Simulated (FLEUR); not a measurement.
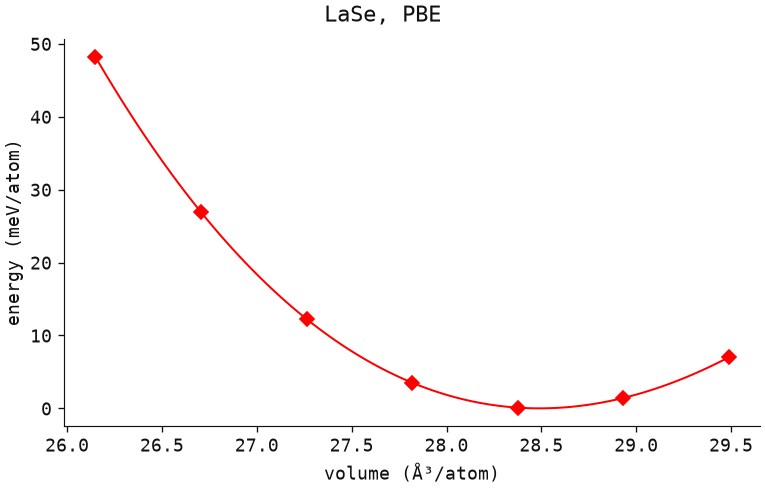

Plotted: energy against volume for LaSe, space group Fm-3m (No. 225).

Cell as given: a = 4.285 Å, b = 4.285 Å, c = 4.285 Å, α = 60.00°, β = 60.00°, γ = 60.00°; 2 atoms.

Calculation (FLEUR MaX-R8.1 (later development tree)): all-electron LAPW DFT, no spin polarisation; energies at scaled volumes of the given cell, shape and fractions fixed, counted from the fit's minimum, third-order Birch-Murnaghan fit. Level: PBE.

k mesh 8×8×8; occupations Fermi–Dirac; smearing width 0.05 eV; potentials all electron; program settings basis FLAPW, kmax 4.15 1/bohr.

### What equilibrium volume and bulk modulus follow from the curve?

A third-order Birch–Murnaghan fit gives V0 = 28.49 Å³/atom, B0 = 68.4 GPa and B′ = 4.6.
